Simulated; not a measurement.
System: BiPt.

Space group P6_3/mmc; the calculation finds a residual pressure of about 8 GPa at this fixed cell. Spin-orbit coupling, left out here, splits and shifts the levels of such heavy elements, by tenths of an eV up to several eV.

```
CELL_PARAMETERS angstrom
4.31500 0.00000 0.00000
-2.15750 3.73690 0.00000
0.00000 0.00000 5.49000
ATOMIC_POSITIONS crystal
Bi 0.33333 0.66667 0.25000
Bi 0.66667 0.33333 0.75000
Pt 0.00000 0.00000 0.00000
Pt 0.00000 0.00000 0.50000
```

Level of theory: DFT PBE, scalar-relativistic, plane waves, PAW.

Question: What makes up the frontier states of this crystal?

Answer: The calculation finds no gap at the Fermi level. The states at the Fermi level: Bi 6p (50 %) and Pt 5d (40 %) by Löwdin projection on a minimal orbital set; in space Pt about 60 % and Bi about 40 %.

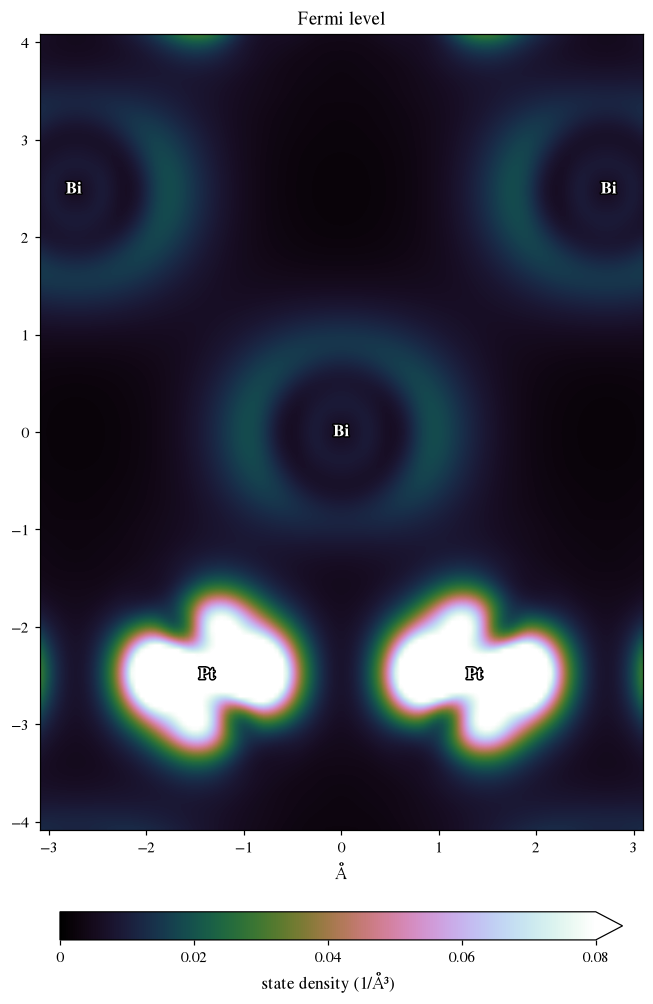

Computed densities of these states (window −0.25 to +0.25 eV about the Fermi level) on the (110) plane of the conventional cell.

In a PAW calculation such maps are meaningful between the atoms, not at the nuclei.

Run time: 8.6 s on 1 thread of Arm Neoverse V2, on a shared host, peak memory 0.41 GiB.
